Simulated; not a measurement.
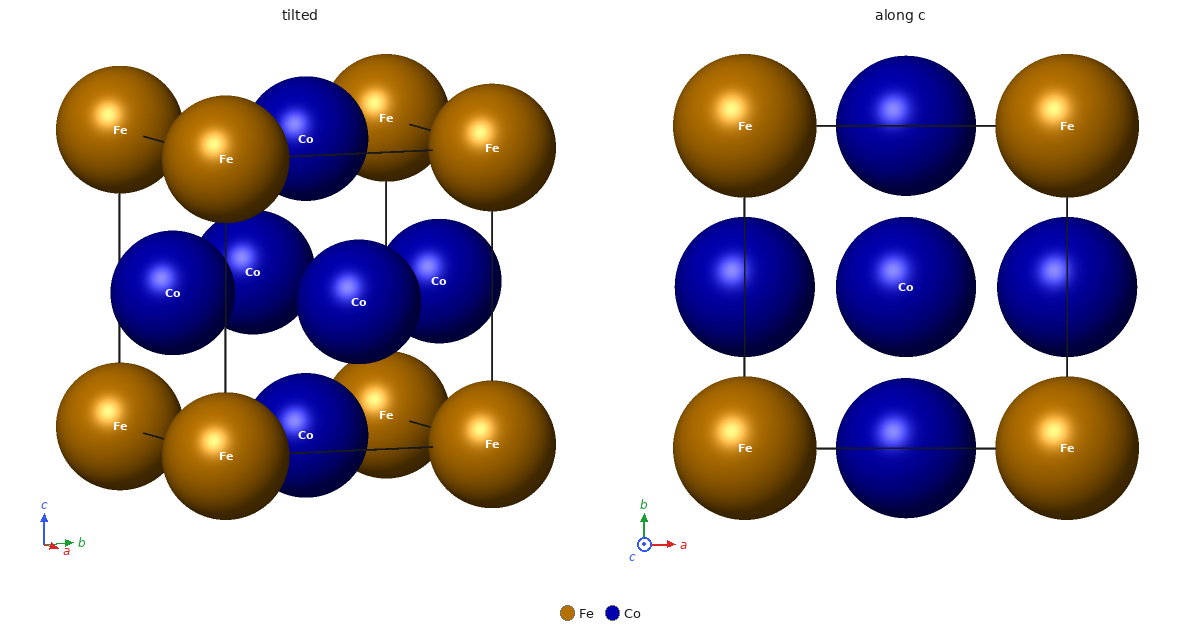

Crystal structure, spheres-only style, seen slightly off an axis and along the c axis. The parallelepiped is the conventional unit cell.

The box has a = 3.35 Å, b = 3.35 Å, c = 3.49 Å, α = 90.00°, β = 90.00°, γ = 90.00°.

> Formula?

FeCo3. The cell holds 1 Fe, 3 Co, counting shared atoms by their share.

> Identify the space group.

P4/mmm (No. 123), with Fe on 1a, Co on 1c and Co on 2e.

The structure was taken from a structure listed in the Materials Project. The cell was then strained or its atoms displaced on purpose. It was run through an electronic-structure code as a DFT input.

At this level of theory the cell isn't at rest (compressed, at 20 GPa), so its distances can differ from those at equilibrium, the more so the softer the solid.

Time and hardware: the PBEsol single point behind this (4 atoms in its input) took 2.4 min on one thread of Arm Neoverse V1, with a peak memory of 0.98 GiB. The host was shared, and the program was a development build.
